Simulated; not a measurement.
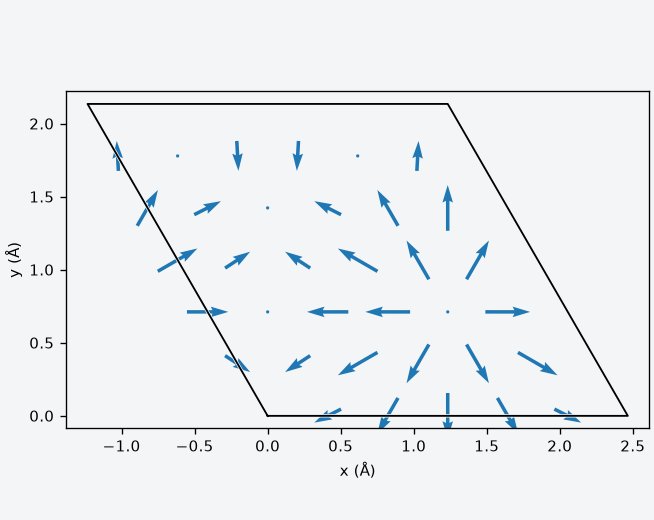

A bilayer of two C sheets, the upper one turned by 180 degrees about the normal (4 atoms in the cell). The upper layer of a bilayer is slid over the lower one; relaxed at each slide: nothing; the origin of the map has C3 above C1; the distance between the facing planes is held at 3.06 Å. Places are given modulo a cell vector. The map is drawn in real space over the plane of the slide. The scan uses a 6 × 6 grid; 7 points were computed and 29 follow by symmetry. At a held distance the lowest stacking need not be the one that binds best once the distance relaxes. Computed with DFT PBE+D3(BJ), scalar-relativistic, plane waves, PAW. Settings: cutoff 420 eV, k-mesh 15×15×1, gaussian smearing 0.1 eV, no spin polarisation.

In the figure: arrows along the force (downhill), their lengths compressed, the outline of one cell of the plane.

The arrows alone are given. Where are the wells?

The arrows converge at (0/6, 0/6) of the cell vectors; (2/6, 4/6) of the cell vectors (read from the interpolated surface).

The energy map of the same scan:

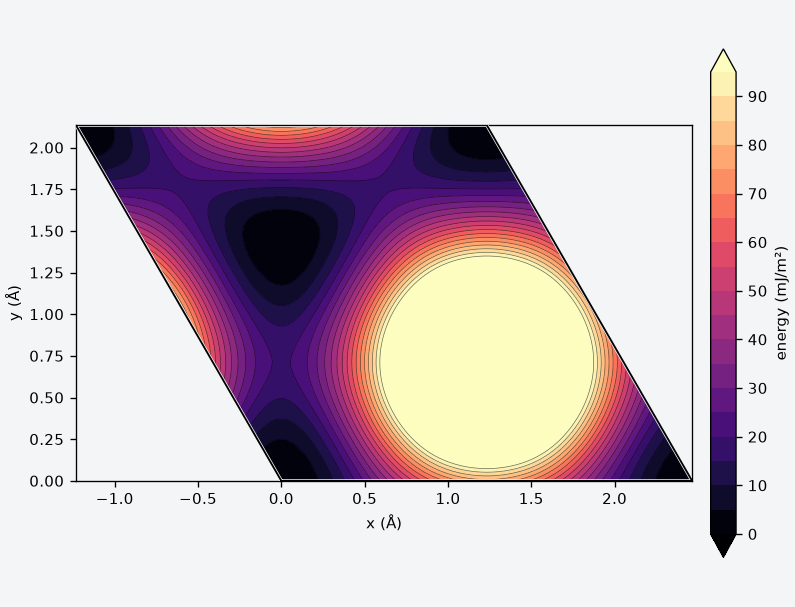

Energies are in mJ/m², from the lowest grid point; between grid points the surface is interpolated.

The run behind this (4 atoms in its input) needed 20 s of wall time on 4 threads of Arm Neoverse V1. Launch command: `dft run input.yaml --threads 4 --pin off --max-ram 12288MiB --backend cpu --events-out ev --progress --plain --runs-dir out`. The host was shared, so the time is rough. The program was a development build.
